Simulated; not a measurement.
# Single-point calculation, with input and output: GaSb (part 1 of 2)

- system: GaSb (slab, 8 atoms in the cell)
- method: DFT PBEsol, scalar-relativistic, plane waves, PAW, no spin polarisation

The structure derives from a Materials Project entry. It belongs to a series of runs on one base structure; here: (0 0 1) slab cut from the bulk. Figures and captions count atoms from 1; the log counts them from 0 in places.

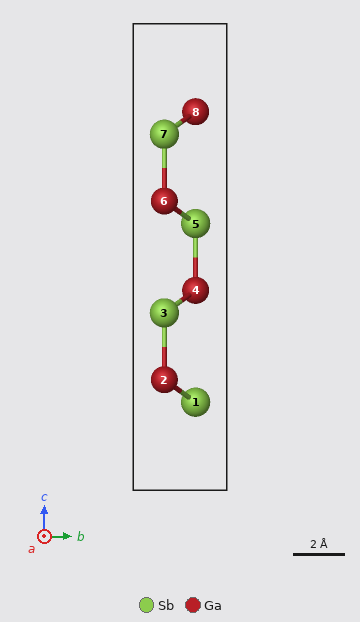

Fig. 1: The structure (ball-and-stick view of the cell of the calculation, with the vacuum cut short, along the a axis; atoms are numbered from 1 in the order of the input). Near neighbours in the crystal (not all of them lie inside the picture): Sb has 3 Ga at 2.64 Å; Ga has 4 Sb at 2.64 to 2.65 Å; Sb has 4 Ga at 2.64 to 2.65 Å; Ga has 3 Sb at 2.64 Å.

**The input**
```yaml
crystal:
  lattice:
    - [4.3051095145, 0.0, 0.0]
    - [-2.1525547573, 3.7283342056, 0.0]
    - [0.0, 0.0, 26.5467764548]
  atoms:
    - { symbol: Sb, position: [0.3333333333, 0.6666666667, 0.2825201776] }
    - { symbol: Ga, position: [0.6666666667, 0.3333333333, 0.3162523742] }
    - { symbol: Sb, position: [0.6666666667, 0.3333333333, 0.4162626604] }
    - { symbol: Ga, position: [0.3333333333, 0.6666666667, 0.4499948569] }
    - { symbol: Sb, position: [0.3333333333, 0.6666666667, 0.5500051431] }
    - { symbol: Ga, position: [0.6666666667, 0.3333333333, 0.5837373396] }
    - { symbol: Sb, position: [0.6666666667, 0.3333333333, 0.6837476258] }
    - { symbol: Ga, position: [0.3333333333, 0.6666666667, 0.7174798224] }
basis:
  ecutwfc: 420
kpoints:
  mp_grid: { grid: [9, 9, 1] }
hamiltonian:
  xc: pbesol
scf:
  occupations: { method: gaussian, width: 0.1 }
output:
  forces: true
  stress: true
  eigenvalues: true
  write_density: true
  write_potential: true
  elf: true
  volumetric_format: npy
efield:
  axis: 3
  dipole_correction: true
  ramp_width: 0.04
```

Run on 1 thread of Intel Xeon (Sapphire Rapids), 32 GiB of memory available, shared host.

Run as:
```bash
dft run input.yaml --threads 1 --pin off --max-ram 2560MiB --backend cpu --events-out ev --progress --plain --runs-dir out
```

**Output**
```
Engine: dft, x86_64-unknown-linux-gnu
Pseudopotentials: kind: paw
Pseudopotential: Sb, paw, valence charge 15, recommended cutoff 420 eV (normal), Sb.paw
Pseudopotential: Ga, paw, valence charge 13, recommended cutoff 420 eV (normal), Ga.paw
Functional definition: PBEsol
  exchange = pbesol_x
  correlation = pbesol_c
Crystal: 8 atoms, lattice volume = 426.099 Å³
Basis set: ecut = 420 eV, 8291 PW (Γ), exchange–correlation on 60×60×360 points (8 copies of the dense FFT grid, shifted against one another)
Bands: 68, of which v1, the nominal top of the filled ones, is band 56 counted from 1 (55 counted from 0)
Symmetry: 6 space group operations
Space group: P3m1 (ITA 156), of the structure as read, at distance tolerance 7.5e-5 Å
k-points: 12 of 81 (time reversal used)
Non-local potential: Sb, projectors of the file, l = 0: 2, l = 1: 2, l = 2: 2, l = 3: 2
Non-local potential: Ga, projectors of the file, l = 0: 2, l = 1: 2, l = 2: 3, l = 3: 1
PAW form: soft (Blöchl's): semilocal exchange-correlation on the pseudo side does not see the compensation charge
PAW frozen core: Sb, regenerated for the run's functional, and the local potential with it (the file was generated under x = pbe(κ = 0.804, μ = 0.2195149727645171), c = pbe(β = 0.06672455060314922))
PAW frozen core: Ga, regenerated for the run's functional, and the local potential with it (the file was generated under x = pbe(κ = 0.804, μ = 0.2195149727645171), c = pbe(β = 0.06672455060314922))
PAW one-centre angular grid: Sb, 590 points (default); XC on 64 Gauss nodes
PAW one-centre angular grid: Ga, 590 points (default); XC on 64 Gauss nodes
Initial density: superposition of atomic densities (neutral atoms: chi_scale 0, normalization atom), corrected by the library's trained network
Initial wavefunctions: pseudopotential atomic-orbital guess
Functional: x = pbesol(κ = 0.804, μ = 0.12345679012345678), c = pbesol(β = 0.046)
SCF iter   1: F=—  HF=-40604.194598 eV  |F-HF|=—  |Δ(HF+E_count)|=         —  Δρ=3.01e-3  dr2=1.18e0  ethr=1.77e-3  p=0.127 e·Å  D=5.38e-2 V/Å  ΔV_dip=-1.43 eV  dr2_dipole=9.69e-1  V_vac-E_F(+/−)=3.95/5.38 eV  ⟨swp⟩=7.0  Hψ=3255  notcnv=0  defer=6
efield: sawtooth ramp at fractional position 0.9800 (placed from the atoms, in the widest stretch of the axis that holds none; the zero of the levels goes with the place), width 0.0400; the density the first Hamiltonian is built on has a dipole p = 0.127 e·Å; the dipole correction subtracts the counter field D = 5.38e-2 V/Å, which shifts the + side's vacuum level by -1.43 eV against the − side's; the planar-averaged density in the ramp window peaks in size at 6.7e-5 e/Å³
preconditioner: auto → LDOS  [metal: Δε(μ)=0.100 eV  Ē_g=13.493 eV  σ=0.100 eV  W_gap=0.48  n_scr=84 (ndim 8)  ℏωp=15.3 eV  f_vac=0.452  D(μ)=4.13/eV (n_scr^D=10)  β→1.0]
SCF iter   2: F=—  HF=-40604.165846 eV  |F-HF|=—  |Δ(HF+E_count)|=   2.88e-2  Δρ=1.47e-3  dr2=2.12e-1  ethr=1.05e-3  p=0.140 e·Å  D=5.96e-2 V/Å  ΔV_dip=-1.58 eV  dr2_dipole=1.93e-1  V_vac-E_F(+/−)=3.81/5.39 eV  ⟨swp⟩=2.0  Hψ=1007  notcnv=0  defer=65
SCF iter   3: F=—  HF=-40604.162517 eV  |F-HF|=—  |Δ(HF+E_count)|=   3.33e-3  Δρ=4.23e-4  dr2=1.53e-3  ethr=1.90e-4  p=0.135 e·Å  D=5.72e-2 V/Å  ΔV_dip=-1.52 eV  dr2_dipole=4.31e-4  V_vac-E_F(+/−)=3.84/5.36 eV  ⟨swp⟩=1.0  Hψ=748  notcnv=0  defer=66
SCF iter   4: F=—  HF=-40604.162799 eV  |F-HF|=—  |Δ(HF+E_count)|=   2.82e-4  Δρ=4.20e-4  dr2=8.25e-4  ethr=1.36e-6  p=0.134 e·Å  D=5.68e-2 V/Å  ΔV_dip=-1.51 eV  dr2_dipole=2.92e-4  V_vac-E_F(+/−)=3.83/5.34 eV  ⟨swp⟩=2.2  Hψ=1246  notcnv=0  defer=66
SCF iter   5: F=—  HF=-40604.162403 eV  |F-HF|=—  |Δ(HF+E_count)|=   3.95e-4  Δρ=9.44e-5  dr2=2.14e-4  ethr=7.37e-7  p=0.134 e·Å  D=5.67e-2 V/Å  ΔV_dip=-1.51 eV  dr2_dipole=1.72e-4  V_vac-E_F(+/−)=3.83/5.34 eV  ⟨swp⟩=2.0  Hψ=1178  notcnv=0  defer=66
SCF iter   6: F=—  HF=-40604.162392 eV  |F-HF|=—  |Δ(HF+E_count)|=   1.16e-5  Δρ=4.27e-5  dr2=5.77e-5  ethr=1.91e-7  p=0.133 e·Å  D=5.66e-2 V/Å  ΔV_dip=-1.50 eV  dr2_dipole=3.48e-5  V_vac-E_F(+/−)=3.83/5.33 eV  ⟨swp⟩=2.0  Hψ=899  notcnv=0  defer=66
SCF iter   7: F=—  HF=-40604.162201 eV  |F-HF|=—  |Δ(HF+E_count)|=   1.91e-4  Δρ=1.87e-5  dr2=8.59e-6  ethr=5.15e-8  p=0.133 e·Å  D=5.64e-2 V/Å  ΔV_dip=-1.50 eV  dr2_dipole=2.88e-9  V_vac-E_F(+/−)=3.83/5.33 eV  ⟨swp⟩=2.0  Hψ=813  notcnv=0  defer=64
SCF iter   8: F=—  HF=-40604.162201 eV  |F-HF|=—  |Δ(HF+E_count)|=   3.24e-7  Δρ=1.03e-5  dr2=1.92e-6  ethr=7.67e-9  p=0.133 e·Å  D=5.64e-2 V/Å  ΔV_dip=-1.50 eV  dr2_dipole=9.78e-7  V_vac-E_F(+/−)=3.83/5.33 eV  ⟨swp⟩=2.1  Hψ=1017  notcnv=0  defer=61
SCF iter   9: F=—  HF=-40604.162201 eV  |F-HF|=—  |Δ(HF+E_count)|=   2.05e-7  Δρ=5.87e-6  dr2=2.78e-7  ethr=1.71e-9  p=0.133 e·Å  D=5.64e-2 V/Å  ΔV_dip=-1.50 eV  dr2_dipole=2.83e-9  V_vac-E_F(+/−)=3.83/5.33 eV  ⟨swp⟩=2.0  Hψ=1198  notcnv=0  defer=61
SCF iter  10: F=-40604.162200 eV  HF=-40604.162200 eV  |F-HF|=7.35e-8  |Δ(HF+E_count)|=   6.06e-8  Δρ=1.95e-6  dr2=5.34e-8  ethr=8.93e-11  p=0.133 e·Å  D=5.64e-2 V/Å  ΔV_dip=-1.50 eV  dr2_dipole=4.05e-8  V_vac-E_F(+/−)=3.83/5.33 eV  ⟨swp⟩=20.1  Hψ=7005  notcnv=0
SCF 1 converged in 10 iterations: F = -40604.162200 eV  dr2 = 5.34e-8
  greatest PAW one-centre occupation: 0.996 electrons in one spin orbital (limit 2), on the Sb atom at site 0 (counted from 0), in its partial waves of l = 2
```

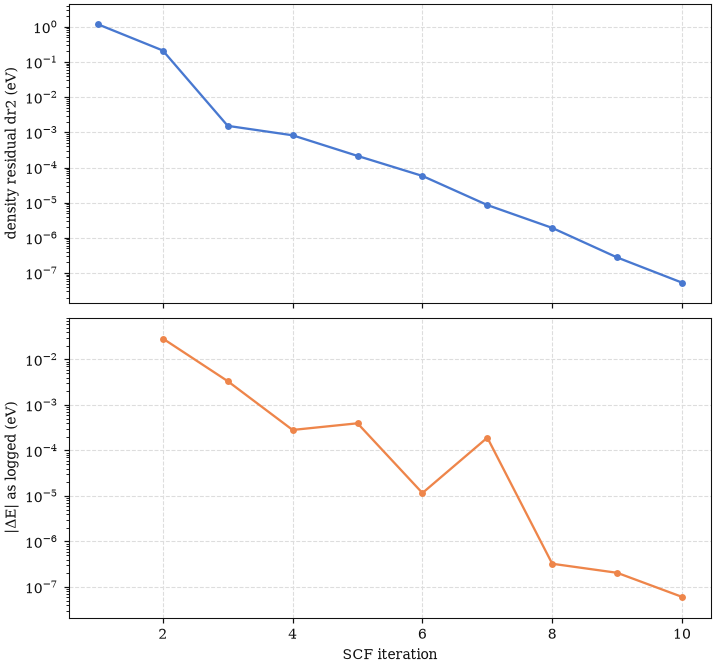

Fig. 2: Convergence of the self-consistent field: density residual dr2 and size of the energy change against the SCF iteration. The residual falls at every step.

```
WARN: The output density's exchange-correlation potential varies sharply where the density is thin. Do not read a vacuum level from v_tot or v_xc, or from such a field of the output density. On a cell that repeats whose density bears no net charge and no dipole along the vacuum's axis use v_es (v_loc + v_h of the components); under efield.dipole_correction with no amplitude use v_es + v_field, which holds any external_charges[].barrier, or the levels of the report's work_function block, which leave it out; under a non-zero efield.amplitude the vacuum is tilted and has no level; on a cell that repeats and bears such a dipole with no correction it is tilted too, and efield.dipole_correction with no amplitude gives each side of its ramp a level where efield: is served; in a cell that repeats whose density bears a net charge (total_charge, or a fill off its count) it is curved and has none; of a slab under crystal.periodic whose density bears no net charge use v_es, which has a level on each side, short of where the two are joined; of another it falls or rises all the way out and has none; of a slab beside external_charges read slab_vacuum_level instead, which it has where they leave it neutral. The grid or the basis barely resolves most such structure, and the values can differ between equally converged runs; as a rule a tighter scf.convergence.dr2_threshold does not remove it. Where the density itself ripples (under the LDA too) a higher basis.ecutwfc lessens it. The files hold the spikes' plane waves up to the density's cutoff. Files: v_tot_of_output_density and the like, and their columns of v_z.tsv (output.write_potential); v_xc_of_output_density and the like, and their columns of v_comp_z.tsv (output.write_potential_components). Measured: with its Gaussian average of σ = 0.25 Å subtracted twice, the exchange-correlation potential is over 0.1 eV at 40 of the grid points where the equally averaged density (valence and model cores) is under 1e-3 e/Å³, and 0.191 eV at the most among them, at an averaged density of 1.6e-8 e/Å³. The input density's (outcome.potential() and, of a run that writes arrays, v_tot and v_xc) is over 0.1 eV, so measured, at 16 points of its own thin density, 0.176 eV at the most. See output.write_potential in the manual, Limitations
SCF converged after 10 iterations
Free energy (F): -40604.162200 eV
Harris-Foulkes:  -40604.162200 eV  (|F-HF|=7.35e-8)
Internal energy: -40604.133405 eV  (E = F + TS)
E sigma→0 (E₀):  -40604.147803 eV
Entropy (-TS):   -0.028795 eV (-3.599 meV/atom)
Fermi energy:    1.852439 eV
Dipole field:    D = 0.056165 V/Å  (p = 0.132257 e·Å, saw-weighted, corrected)
Work function:   Φ+ = 3.8328 eV   Φ− = 5.3238 eV
Levels:          The Fermi level and band energies are counted from a zero that moves with the ramp; work functions are not
--- Per-component energies (eV) ---
  E_band       = -1675.285372
  E_kinetic    = 1292.246957
  E_local      = -86556.503871  (includes V_loc(G=0)·N_el)
  E_nonlocal   = 3157.654974
  E_hartree    = 42332.430336
  E_xc         = -822.134938
  E_vxc        = -616.160994  (∫ρ·V_xc dr)
  E_paw        = -25794.049693  (= ΣΔE_a)
  E_vpaw       = -3617.593048  (= ΣTr[D̂ρ^β])
  E_aug_tail   = -0.000468  (compensation charges beyond the density's cutoff)
  E_efield     = 0.003714  (sawtooth field / dipole correction)
  E_vefield    = 0.208609  (∫n·V_field dr)
  E_ewald      = 25781.440245
  E_core_change = 4.779339  (= ΣΔE_core)
  E_smearing   = -0.028795  (= −TS)
  E_closure    = 0.000000  (closes the sum)
  Σ components = -40604.162200   (vs F -40604.162200, Δ=0.00e0)
--- Forces (eV/Å), atoms counted from 1 ---
  atom   1  Sb     0.00000000     0.00000000    -0.12899907
  atom   2  Ga    -0.00000000     0.00000000    -0.07872972
  atom   3  Sb    -0.00000000    -0.00000000     0.20561491
  atom   4  Ga     0.00000000     0.00000000    -0.05776941
  atom   5  Sb     0.00000000     0.00000000     0.10004401
  atom   6  Ga    -0.00000000     0.00000000    -0.30184891
  atom   7  Sb     0.00000000     0.00000000     0.50345493
  atom   8  Ga    -0.00000000     0.00000000    -0.24173523
  max |Σ_I F_I| component: 3.15e-5 eV/Å
--- Stress (GPa, compression-positive) ---
       -0.127838      -0.000000      -0.000000
       -0.000000      -0.127838      -0.000000
       -0.000000      -0.000000       0.477672
  P = ⅓ Tr σ = 0.0740 GPa (0.740 kbar)
--- Band table (eV; the first three rows and the last of 12) ---
```

The PBEsol single point behind this (8 atoms in its input) needed 37 s of wall time on one thread of Intel Xeon Platinum 8488C (Sapphire Rapids). The machine was shared, and the program was a development build.
